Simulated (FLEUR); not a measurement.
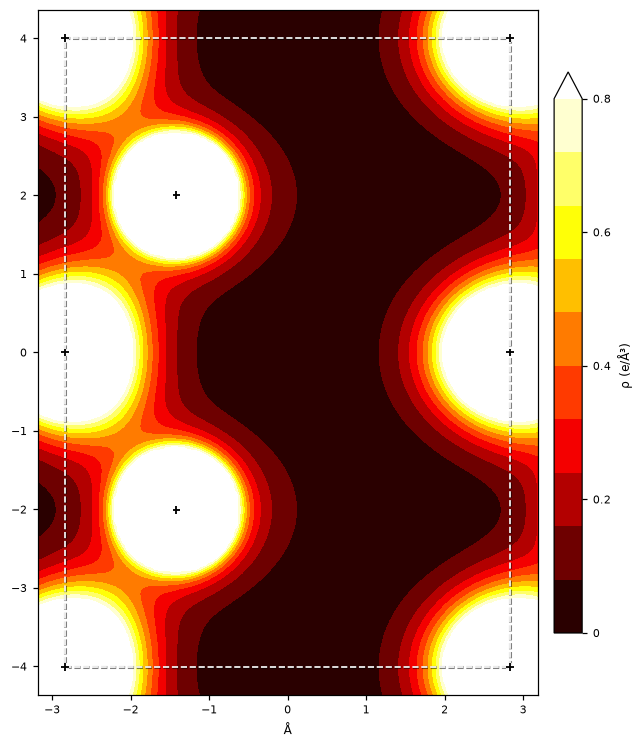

The total electron density on a plane through atoms (crosses mark nuclei in the plane).

Level of theory: FLEUR, Kohn-Sham DFT of a periodic cell, PBE, all-electron.

Candidates:
A. ZnSe, a = 5.67 Å, b = 5.67 Å, c = 5.67 Å, α = 90.00°, β = 90.00°, γ = 90.00°. Space group F-43m.
B. Mg, a = 3.55 Å, b = 3.55 Å, c = 3.55 Å, α = 90.00°, β = 90.00°, γ = 90.00°. Space group Im-3m; a cell that goes back to a database of computed crystals (as listed there, or changed since), not necessarily the ambient phase.
C. P, a = 3.45 Å, b = 3.45 Å, c = 9.39 Å, α = 90.00°, β = 90.00°, γ = 120.00°. Space group R-3m; a cell that goes back to a database of computed crystals (as listed there, or changed since), not necessarily the ambient phase.

### Which system is this?

Candidate A: ZnSe on the (011) plane of the conventional cell, which holds Se and Zn. Zn–Se (2.45 Å): ρ is about 0.47 e/Å³ halfway.

Time and hardware: 3 timed runs behind this (PBE single point) took 15 to 82 s of wall time each, on one thread of Arm Neoverse V1 or Arm Neoverse V2. Launch command: `inpgen -f crystal.txt -profile fastHighL; fleur_MPI`. The hosts were shared with other jobs, which can slow a run.
